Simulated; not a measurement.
## Band-structure calculation of Hf₂Si (part 1 of 2)

- system: Hf₂Si (slab, 18 atoms in the cell)
- method: DFT PBE, scalar-relativistic, plane waves, PAW, no spin polarisation

The structure derives from a Materials Project entry. It belongs to a series of runs on one base structure; here: bands of the relaxed slab. Figures and captions count atoms from 1; the log counts them from 0 in places.

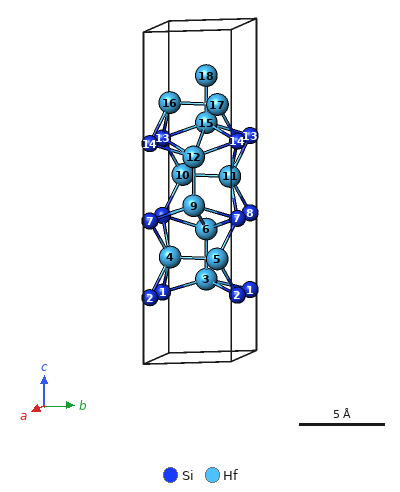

Figure 1. The input geometry (ball-and-stick view of the cell of the calculation, with the vacuum cut short, seen slightly off an axis; atoms are numbered from 1 in the order of the input). An atom can appear more than once, as a periodic image.

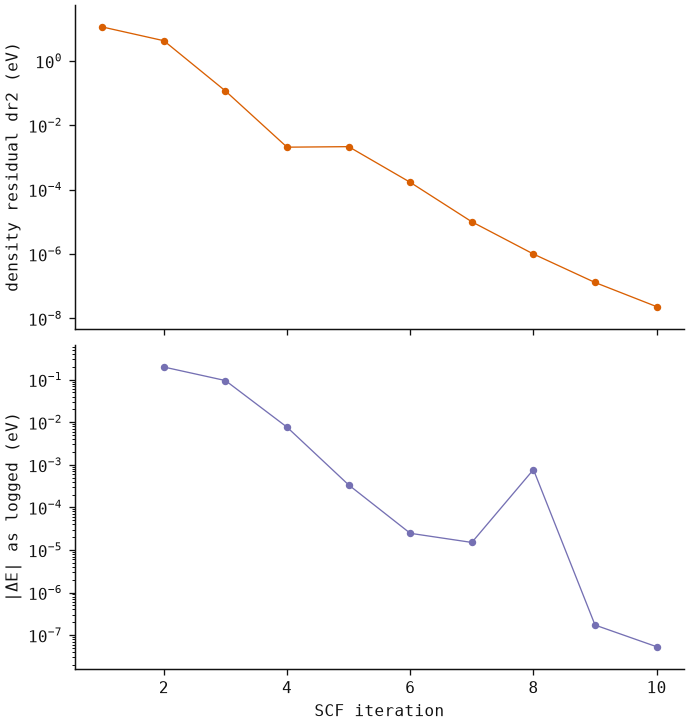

Figure 2. Convergence of the self-consistent field: density residual dr2 and size of the energy change against the SCF iteration. The residual falls almost steadily, with no more than small rises.

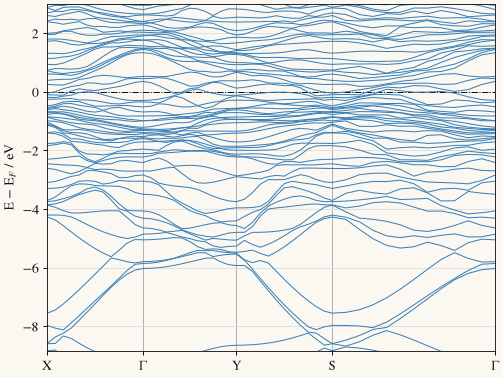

Figure 3. Band structure along X–Γ–Y–S–Γ, with energies from the Fermi level. Bands cross the Fermi level: a metal at this level of theory.

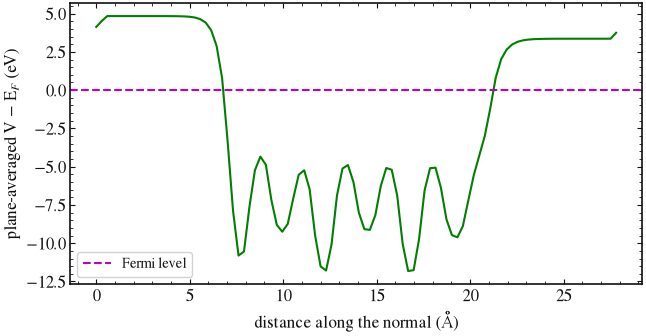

Figure 4. Plane average of the electrostatic potential energy of an electron across the cell, from the Fermi level. The vacuum level lies 3.36 eV above the Fermi level on the upper side and 4.84 eV on the lower.

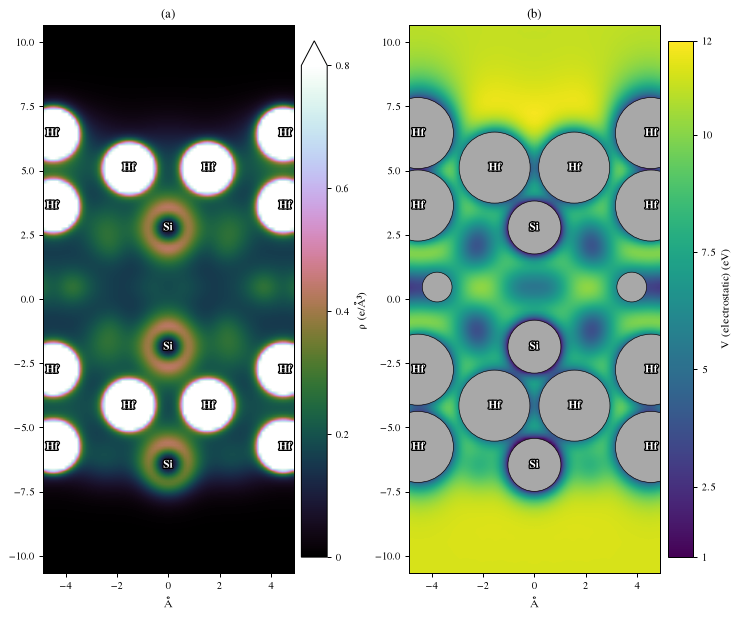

Figure 5. (a) valence electron density; (b) electrostatic potential energy of an electron on the (110) plane of the calculation cell, a cut from vacuum to vacuum. Grey discs, where drawn, cover atomic cores. The section cuts through Si and Hf sites. Hf–Si (2.78 Å): ρ is about 0.28 e/Å³ halfway. Hf–Hf (2.82 Å): ρ at the midpoint is about 0.28 e/Å³. Hf–Si (2.78 Å): the density is about 0.28 e/Å³ at the midpoint. Hf–Hf (3.01 Å): the density is about 0.21 e/Å³ at the midpoint. Hf–Hf (3.10 Å): the density is about 0.19 e/Å³ at the midpoint. The density dies away to nearly zero in the vacuum. In a PAW calculation such maps are meaningful between the atoms, not at the nuclei.

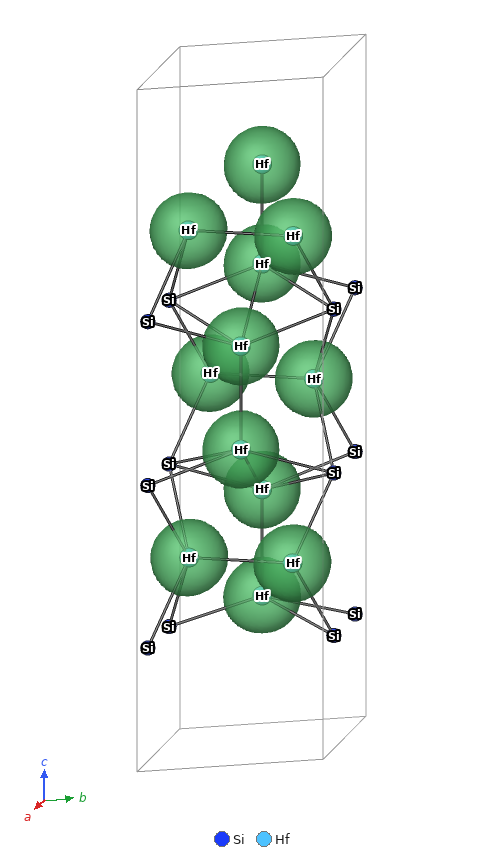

Figure 6. Isosurface of the valence charge density (pseudo) at 0.5 e/Å³ (green), seen slightly off an axis. Sticks mark near contacts. At this value the density breaks into separate islands; it holds about 80 % of the electrons treated as valence (semicore included). It is pinched off along the Hf–Si (2.76 Å), Hf–Hf (2.82 Å), Hf–Si (2.80 Å) and Hf–Hf (2.92 Å) contacts. On the grid the lowest density along these lines, outside the cores, is 0.31 e/Å³ (Hf–Si, 2.76 Å), 0.28 e/Å³ (Hf–Hf, 2.82 Å), 0.27 e/Å³ (Hf–Si, 2.80 Å) and 0.22 e/Å³ (Hf–Hf, 2.92 Å).

These pictures come from the run below.

### Input
```yaml
crystal:
  lattice:
    - [5.1931501898, 0.0, 0.0]
    - [-2.5965750949, 4.6554195891, 0.0]
    - [0.0, 0.0, 28.0993950391]
  atoms:
    - { symbol: Si, position: [0.25, 0.0, 0.2692958449] }
    - { symbol: Si, position: [0.75, 0.0, 0.2692958449] }
    - { symbol: Hf, position: [0.25, 0.5, 0.2942002588] }
    - { symbol: Hf, position: [0.592970778, 0.1859415559, 0.3513654193] }
    - { symbol: Hf, position: [0.907029222, 0.8140584441, 0.3513654193] }
    - { symbol: Hf, position: [0.25, 0.5, 0.4011723599] }
    - { symbol: Si, position: [0.75, 0.0, 0.4330713311] }
    - { symbol: Si, position: [0.25, 0.0, 0.4330713311] }
    - { symbol: Hf, position: [0.75, 0.5, 0.4629892067] }
    - { symbol: Hf, position: [0.0929266694, 0.1858533389, 0.5156488319] }
    - { symbol: Hf, position: [0.4070733306, 0.8141466611, 0.5156488319] }
    - { symbol: Hf, position: [0.75, 0.5, 0.5672086507] }
    - { symbol: Si, position: [0.25, 0.0, 0.5982024787] }
    - { symbol: Si, position: [0.75, 0.0, 0.5982024787] }
    - { symbol: Hf, position: [0.25, 0.5, 0.6286049107] }
    - { symbol: Hf, position: [0.5908374237, 0.1816748475, 0.6811481426] }
    - { symbol: Hf, position: [0.9091625763, 0.8183251525, 0.6811481426] }
    - { symbol: Hf, position: [0.25, 0.5, 0.728979095] }
basis:
  ecutwfc: 420
kpoints:
  mp_grid: { grid: [8, 8, 1] }
  band_path:
    path: [[0.5, 0, 0], [0, 0, 0], [0, 0.5, 0], [0.5, 0.5, 0], [0, 0, 0]]
    npoints: 12
hamiltonian:
  xc: pbe
scf:
  occupations: { method: gaussian, width: 0.1 }
  n_extra_bands: 42
output:
  forces: true
  eigenvalues: true
  populations: true
  fatbands: true
  write_density: true
  write_potential: true
  elf: true
  volumetric_format: npy
efield:
  axis: 3
  dipole_correction: true
  ramp_width: 0.04
```

Launch command:
```bash
dft run input.yaml --threads 4 --pin off --max-ram 9216MiB --backend cpu --events-out ev --progress --plain --runs-dir out
```

### The program's output
```
scf.n_extra_bands = 42 over 168 filled bands (N_el = 336.0): the run solves 210 bands
Engine: dft, aarch64-unknown-linux-gnu
Pseudopotentials: kind: paw
Pseudopotential: Si, paw, valence charge 4, recommended cutoff 420 eV (normal), Si.paw
Pseudopotential: Hf, paw, valence charge 26, recommended cutoff 420 eV (normal), Hf.paw
Functional definition: PBE
  parameter kappa = 0.804
  parameter beta = 0.06672455060314922
  exchange = pbe_x(kappa = kappa, mu = beta*pi^2/3)
  correlation = pbe_c(beta = beta)
Crystal: 18 atoms, lattice volume = 679.339 Å³
Basis set: ecut = 420 eV, 13235 PW (Γ), exchange–correlation on 72×72×384 points (8 copies of the dense FFT grid, shifted against one another)
Bands: 210, of which v1, the nominal top of the filled ones, is band 168 counted from 1 (167 counted from 0)
Symmetry: 4 space group operations
Space group: Cmm2 (ITA 35), of the structure as read, at distance tolerance 8.8e-5 Å
k-points: 21 of 64
Non-local potential: Si, projectors of the file, l = 0: 2, l = 1: 2, l = 2: 2
Non-local potential: Hf, projectors of the file, l = 0: 3, l = 1: 2, l = 2: 2, l = 3: 3
PAW form: soft (Blöchl's): semilocal exchange-correlation on the pseudo side does not see the compensation charge
PAW one-centre angular grid: Si, 110 points (default); XC on 64 Gauss nodes
PAW one-centre angular grid: Hf, 590 points (default); XC on 64 Gauss nodes
Initial density: superposition of atomic densities (neutral atoms: chi_scale 0, normalization atom), corrected by the library's trained network
Initial wavefunctions: pseudopotential atomic-orbital guess
Functional: x = pbe(κ = 0.804, μ = 0.2195149727645171), c = pbe(β = 0.06672455060314922)
SCF iter   1: F=—  HF=-192476.544873 eV  |F-HF|=—  |Δ(HF+E_count)|=         —  Δρ=6.54e-3  dr2=1.13e1  ethr=1.77e-3  p=0.219 e·Å  D=5.84e-2 V/Å  ΔV_dip=-1.64 eV  dr2_dipole=5.25e0  V_vac-E_F(+/−)=3.90/5.53 eV  ⟨swp⟩=7.0  Hψ=15698  notcnv=0  defer=190
efield: sawtooth ramp at fractional position 0.9791 (placed from the atoms, in the widest stretch of the axis that holds none; the zero of the levels goes with the place), width 0.0400; the density the first Hamiltonian is built on has a dipole p = 0.219 e·Å; the dipole correction subtracts the counter field D = 5.84e-2 V/Å, which shifts the + side's vacuum level by -1.64 eV against the − side's; the planar-averaged density in the ramp window peaks in size at 6.6e-5 e/Å³
preconditioner: auto → LDOS  [metal: Δε(μ)=0.046 eV  Ē_g=16.970 eV  σ=0.100 eV  W_gap=0.25  n_scr=148 (ndim 8)  ℏωp=25.2 eV  f_vac=0.448  D(μ)=9.52/eV (n_scr^D=56)  β→1.0]
SCF iter   2: F=—  HF=-192476.347345 eV  |F-HF|=—  |Δ(HF+E_count)|=   1.98e-1  Δρ=4.53e-3  dr2=4.22e0  ethr=1.77e-3  p=0.179 e·Å  D=4.76e-2 V/Å  ΔV_dip=-1.34 eV  dr2_dipole=1.90e0  V_vac-E_F(+/−)=3.36/4.70 eV  ⟨swp⟩=2.0  Hψ=5253  notcnv=0  defer=675
SCF iter   3: F=—  HF=-192476.252110 eV  |F-HF|=—  |Δ(HF+E_count)|=   9.52e-2  Δρ=9.88e-4  dr2=1.16e-1  ethr=1.26e-3  p=0.203 e·Å  D=5.41e-2 V/Å  ΔV_dip=-1.52 eV  dr2_dipole=4.34e-2  V_vac-E_F(+/−)=3.41/4.93 eV  ⟨swp⟩=2.0  Hψ=4095  notcnv=0  defer=675
SCF iter   4: F=—  HF=-192476.244460 eV  |F-HF|=—  |Δ(HF+E_count)|=   7.65e-3  Δρ=3.36e-4  dr2=2.08e-3  ethr=3.45e-5  p=0.200 e·Å  D=5.32e-2 V/Å  ΔV_dip=-1.50 eV  dr2_dipole=9.93e-5  V_vac-E_F(+/−)=3.37/4.87 eV  ⟨swp⟩=2.0  Hψ=6920  notcnv=0  defer=657
SCF iter   5: F=—  HF=-192476.244123 eV  |F-HF|=—  |Δ(HF+E_count)|=   3.37e-4  Δρ=1.55e-4  dr2=2.16e-3  ethr=6.18e-7  p=0.199 e·Å  D=5.29e-2 V/Å  ΔV_dip=-1.49 eV  dr2_dipole=8.76e-4  V_vac-E_F(+/−)=3.36/4.85 eV  ⟨swp⟩=2.2  Hψ=7532  notcnv=0  defer=657
SCF iter   6: F=—  HF=-192476.244099 eV  |F-HF|=—  |Δ(HF+E_count)|=   2.46e-5  Δρ=5.68e-5  dr2=1.68e-4  ethr=6.18e-7  p=0.198 e·Å  D=5.28e-2 V/Å  ΔV_dip=-1.48 eV  dr2_dipole=6.40e-5  V_vac-E_F(+/−)=3.36/4.84 eV  ⟨swp⟩=2.0  Hψ=4789  notcnv=0  defer=657
SCF iter   7: F=—  HF=-192476.244084 eV  |F-HF|=—  |Δ(HF+E_count)|=   1.50e-5  Δρ=1.62e-5  dr2=9.98e-6  ethr=5.00e-8  p=0.198 e·Å  D=5.26e-2 V/Å  ΔV_dip=-1.48 eV  dr2_dipole=3.65e-6  V_vac-E_F(+/−)=3.36/4.84 eV  ⟨swp⟩=2.0  Hψ=6074  notcnv=0  defer=657
SCF iter   8: F=—  HF=-192476.244855 eV  |F-HF|=—  |Δ(HF+E_count)|=   7.71e-4  Δρ=6.71e-6  dr2=9.95e-7  ethr=2.97e-9  p=0.197 e·Å  D=5.26e-2 V/Å  ΔV_dip=-1.48 eV  dr2_dipole=5.82e-7  V_vac-E_F(+/−)=3.36/4.84 eV  ⟨swp⟩=2.1  Hψ=6347  notcnv=0  defer=657
SCF iter   9: F=—  HF=-192476.244855 eV  |F-HF|=—  |Δ(HF+E_count)|=   1.72e-7  Δρ=2.58e-6  dr2=1.30e-7  ethr=2.98e-11  p=0.197 e·Å  D=5.26e-2 V/Å  ΔV_dip=-1.48 eV  dr2_dipole=1.48e-8  V_vac-E_F(+/−)=3.36/4.84 eV  ⟨swp⟩=23.9  Hψ=50177  notcnv=0
SCF iter  10: F=-192476.244855 eV  HF=-192476.244855 eV  |F-HF|=2.53e-9  |Δ(HF+E_count)|=   5.33e-8  Δρ=1.14e-6  dr2=2.31e-8  ethr=2.98e-11  p=0.197 e·Å  D=5.26e-2 V/Å  ΔV_dip=-1.48 eV  dr2_dipole=3.14e-9  V_vac-E_F(+/−)=3.36/4.84 eV  ⟨swp⟩=13.4  Hψ=37708  notcnv=0
SCF 1 converged in 10 iterations: F = -192476.244855 eV  dr2 = 2.31e-8
  greatest PAW one-centre occupation: 0.998 electrons in one spin orbital (limit 2), on the Hf atom at site 17 (counted from 0), in its partial waves of l = 0
NSCF: frozen V_eff on 49 k-points
efield: sawtooth ramp at fractional position 0.9791 (kept from the solve that this one continues, or follows in the run), width 0.0400; the density the first Hamiltonian is built on has a dipole p = 0.197 e·Å; the dipole correction subtracts the counter field D = 5.26e-2 V/Å, which shifts the + side's vacuum level by -1.48 eV against the − side's; the planar-averaged density in the ramp window peaks in size at 6.2e-7 e/Å³
WARN: The output density's exchange-correlation potential varies sharply where the density is thin. Do not read a vacuum level from v_tot or v_xc, or from such a field of the output density. On a cell that repeats whose density bears no net charge and no dipole along the vacuum's axis use v_es (v_loc + v_h of the components); under efield.dipole_correction with no amplitude use v_es + v_field, which holds any external_charges[].barrier, or the levels of the report's work_function block, which leave it out; under a non-zero efield.amplitude the vacuum is tilted and has no level; on a cell that repeats and bears such a dipole with no correction it is tilted too, and efield.dipole_correction with no amplitude gives each side of its ramp a level where efield: is served; in a cell that repeats whose density bears a net charge (total_charge, or a fill off its count) it is curved and has none; of a slab under crystal.periodic whose density bears no net charge use v_es, which has a level on each side, short of where the two are joined; of another it falls or rises all the way out and has none; of a slab beside external_charges read slab_vacuum_level instead, which it has where they leave it neutral. The grid or the basis barely resolves most such structure, and the values can differ between equally converged runs; as a rule a tighter scf.convergence.dr2_threshold does not remove it. Where the density itself ripples (under the LDA too) a higher basis.ecutwfc lessens it. The files hold the spikes' plane waves up to the density's cutoff. Files: v_tot_of_output_density and the like, and their columns of v_z.tsv (output.write_potential); v_xc_of_output_density and the like, and their columns of v_comp_z.tsv (output.write_potential_components). Measured: with its Gaussian average of σ = 0.25 Å subtracted twice, the exchange-correlation potential is over 0.1 eV at 60 of the grid points where the equally averaged density (valence and model cores) is under 1e-3 e/Å³, and 0.340 eV at the most among them, at an averaged density of 2.6e-8 e/Å³. The input density's (outcome.potential() and, of a run that writes arrays, v_tot and v_xc) is over 0.1 eV, so measured, at 2 points of its own thin density, 0.137 eV at the most. See output.write_potential in the manual, Limitations
SCF converged after 10 iterations
Free energy (F): -192476.244855 eV
Harris-Foulkes:  -192476.244855 eV  (|F-HF|=2.53e-9)
Internal energy: -192476.180818 eV  (E = F + TS)
E sigma→0 (E₀):  -192476.212836 eV
Entropy (-TS):   -0.064038 eV (-3.558 meV/atom)
Fermi energy:    7.054125 eV
Dipole field:    D = 0.052595 V/Å  (p = 0.197456 e·Å, saw-weighted, corrected)
Work function:   Φ+ = 3.3597 eV   Φ− = 4.8376 eV
Levels:          The Fermi level and band energies are counted from a zero that moves with the ramp; work functions are not
--- Per-component energies (eV) ---
  E_band       = -3469.311027
  E_kinetic    = 5317.703443
  E_local      = -581409.265798  (includes V_loc(G=0)·N_el)
  E_nonlocal   = -14780.254061
  E_hartree    = 286905.198202
  E_xc         = -3929.408486
  E_vxc        = -3471.780779  (∫ρ·V_xc dr)
  E_paw        = -86202.307656  (= ΣΔE_a)
  E_vpaw       = 17068.878393  (= ΣTr[D̂ρ^β])
  E_aug_tail   = 0.000021  (compensation charges beyond the density's cutoff)
  E_efield     = 0.005193  (sawtooth field / dipole correction)
  E_vefield    = -4.956551  (∫n·V_field dr)
  E_ewald      = 201622.148325
  E_smearing   = -0.064038  (= −TS)
  E_closure    = 0.000000  (closes the sum)
  Σ components = -192476.244855   (vs F -192476.244855, Δ=0.00e0)
--- Forces (eV/Å), atoms counted from 1 ---
  atom   1  Si     0.00000000     0.00000000    -0.00144326
  atom   2  Si     0.00000000     0.00000000    -0.00144326
  atom   3  Hf     0.00000000     0.00000000    -0.00077694
  atom   4  Hf     0.00000000    -0.00077542     0.00240438
  atom   5  Hf     0.00000000     0.00077542     0.00240438
  atom   6  Hf     0.00000000     0.00000000     0.00093475
  atom   7  Si     0.00000000     0.00000000    -0.00087814
  atom   8  Si     0.00000000     0.00000000    -0.00087814
  atom   9  Hf     0.00000000     0.00000000     0.00050091
  atom  10  Hf     0.00000000     0.00194072    -0.00126284
  atom  11  Hf     0.00000000    -0.00194072    -0.00126284
  atom  12  Hf     0.00000000     0.00000000    -0.00028483
  atom  13  Si    -0.00000000     0.00000000    -0.00056172
  atom  14  Si     0.00000000     0.00000000    -0.00056172
  atom  15  Hf     0.00000000     0.00000000     0.00004709
  atom  16  Hf     0.00000000     0.00023193     0.00094245
  atom  17  Hf     0.00000000    -0.00023193     0.00094245
  atom  18  Hf     0.00000000     0.00000000     0.00112408
  max |Σ_I F_I| component: 5.32e-5 eV/Å
--- Band table (eV; the first three rows and the last of 21) ---
```

Time and hardware: the PBE single point behind this (18 atoms in its input) took 10 min of wall time on 4 threads of Arm Neoverse V2, with a peak memory of 6.1 GiB. The host was shared, so the time is rough. The program was a development build.
